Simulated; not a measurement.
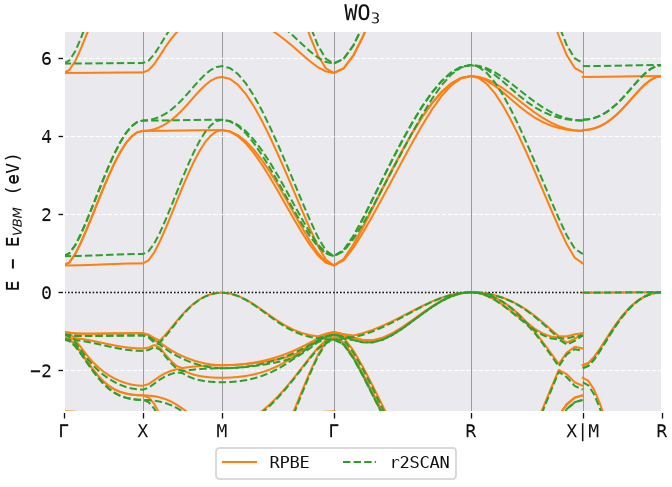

Band structures of WO3, space group Pm-3m (No. 221), 4 atoms in the cell (cubic a = 3.806 Å), by two methods on the same cell. Each is counted from its own valence-band top.

What changes from one method to the other?

RPBE gives a gap of 0.69 eV along the path and r2SCAN gives a gap of 0.93 eV along the path. Over the top 3 filled bands the two differ by 0.04 eV on average.

Settings. RPBE: built-in PAW, no spin polarisation, no spin-orbit coupling, 7×7×7 k mesh, 420 eV cutoff, Fermi-Dirac smearing of 0.05 eV. r2SCAN: built-in PAW, no spin polarisation, no spin-orbit coupling, 7×7×7 k mesh, 500 eV cutoff, Fermi-Dirac smearing of 0.05 eV.

Bands are joined in order of energy. The cell is at 7 GPa in RPBE and −2 GPa in r2SCAN. Spin-orbit coupling is left out, which matters for W. The PAW data sets were made with another functional. LDA, GGA and most meta-GGA functionals understate gaps. The usual form of WO3 is monoclinic.

Wall time of the runs with 4 atoms in the input: RPBE band structure, 3.4 s; r2SCAN band structure, 5.9 s. They ran on one thread of Intel Xeon at 2.3 GHz. Each time covers all that its run computed. The hosts were shared, so the times are rough. The program was a development build.
